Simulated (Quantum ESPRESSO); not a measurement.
## Ir: 7 runs along one coordinate

System: Ir (Fm-3m, 1 atom in the cell).
Method: Kohn-Sham DFT of a periodic cell, PBE with D3(BJ), PseudoDojo 0.4.1 SR PBE standard, no spin polarisation (Quantum ESPRESSO 7.5).

The 7 runs differ only in the geometry, by an even scaling of the cell at fixed fractional positions. The structure derives from an entry of the Crystallography Open Database.

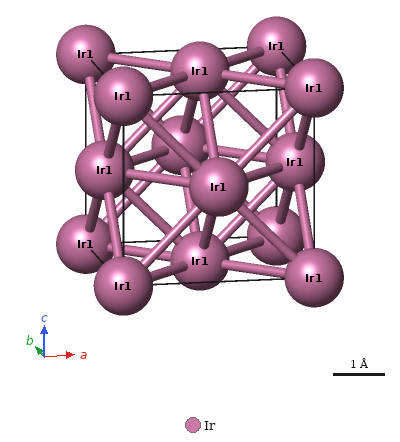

Figure 1. The structure of run 4 (ball-and-stick view of the cell 4 times as large as that of the calculation, set on its symmetry axes, seen slightly off an axis; atoms are numbered from 1 in the order of the input).

## Input of run 4
```
&CONTROL
  calculation = 'scf'
  prefix = 'pwscf'
  outdir = './tmp'
  pseudo_dir = './pseudo'
  tprnfor = .true.
  tstress = .true.
  disk_io = 'nowf'
/
&SYSTEM
  ibrav = 0
  nat = 1
  ntyp = 1
  ecutwfc = 68
  nbnd = 15
  occupations = 'smearing'
  smearing = 'fd'
  degauss = 0.00367493
  vdw_corr = 'grimme-d3'
  dftd3_version = 4
/
&ELECTRONS
  conv_thr = 2d-10
  electron_maxstep = 120
  mixing_beta = 0.5
/
ATOMIC_SPECIES
Ir   192.2170 Ir.upf
CELL_PARAMETERS angstrom
   0.0000000000    1.9156000000    1.9156000000
   1.9156000000    0.0000000000    1.9156000000
   1.9156000000    1.9156000000    0.0000000000
ATOMIC_POSITIONS crystal
Ir     0.0000000000    0.0000000000    0.0000000000
K_POINTS automatic
12 12 12 0 0 0
```

Command:
```bash
OMP_NUM_THREADS=1 pw.x -in pw.in > pw.out
```

Lattice vectors (Å) and fractional positions of run 4:
```
   0.000000    1.915600    1.915600
   1.915600    0.000000    1.915600
   1.915600    1.915600    0.000000
Ir  0.000000  0.000000  0.000000
```

Run 5 differs from it as follows:
```diff
-   0.0000000000    1.9156000000    1.9156000000
-   1.9156000000    0.0000000000    1.9156000000
-   1.9156000000    1.9156000000    0.0000000000
+   0.0000000000    1.9282864624    1.9282864624
+   1.9282864624    0.0000000000    1.9282864624
+   1.9282864624    1.9282864624    0.0000000000
```

## Results, with one run withheld

| run | volume per atom (Å³) | free energy per atom, from the lowest run given (meV) | pressure (GPa) |
| --- | --- | --- | --- |
| 1 | 13.215 | 90.97 | 32.16 |
| 2 | 13.496 | 43.80 | 21.60 |
| 3 | 13.778 | 14.15 | 12.23 |
| 4 | 14.059 | 0.00 | 3.92 |
| 5 | 14.340 | ? | ? |
| 6 | 14.621 | 11.35 | −10.00 |
| 7 | 14.902 | 33.94 | −15.78 |

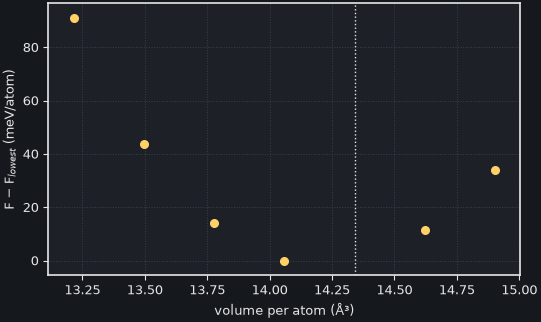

Figure 2. Free energy per atom of the runs given; the dotted line marks run 5.

Fit the runs given and predict run 5.

A cubic polynomial in V^(−2/3) (the Birch–Murnaghan form), fitted to the 6 runs given, misses them by at most 0.04 meV per atom. With x = V^(−2/3) − 0.17223 Å⁻², it reads F = 2.1058 + 4495.7 x + 1.294e+06 x² + 4.0036e+06 x³ (meV per atom). At run 5 it gives −0.40 meV per atom, and the run itself gives −0.43. The slope of the fit gives a pressure −dF/dV of −3.38 GPa there, and the run prints −3.46 GPa. The two needn't agree exactly: the fit is approximate, and the printed stress is taken on a finite basis. The fit has its minimum at 14.207 Å³ per atom, where V d²F/dV² gives 371 GPa: the bulk modulus at this level, since symmetry fixes the shape and the positions.

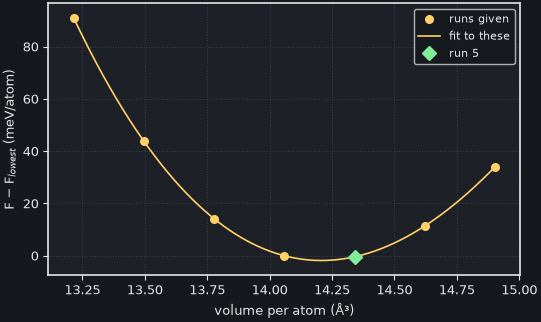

Figure 3. The fit and the withheld run.

## Some lines of the output (run 5)
```
[...]
     unit-cell volume          =      96.7701 (a.u.)^3
     number of k points=    72  Fermi-Dirac smearing, width (Ry)=  0.0037
     total energy              =    -230.36327879 Ry
     total energy              =    -230.36660419 Ry
     total energy              =    -230.36666127 Ry
     total energy              =    -230.36666680 Ry
     total energy              =    -230.36666756 Ry
     total energy              =    -230.36666757 Ry
     the Fermi energy is    25.5022 ev
!    total energy              =    -230.36666757 Ry
     The total energy is F=E-TS. E is the sum of the following terms:
     Computing stress (Cartesian axis) and pressure
          total   stress  (Ry/bohr**3)                   (kbar)     P=      -34.57
```

Notes: Spin–orbit coupling is left out, which matters for Ir.

Timing: 7 timed runs behind this (PBE+D3(BJ) single point) needed 15 to 20 s of wall time each (median 18 s), on one thread of Intel Xeon Platinum 8488C (Sapphire Rapids). The hosts were shared with other jobs.
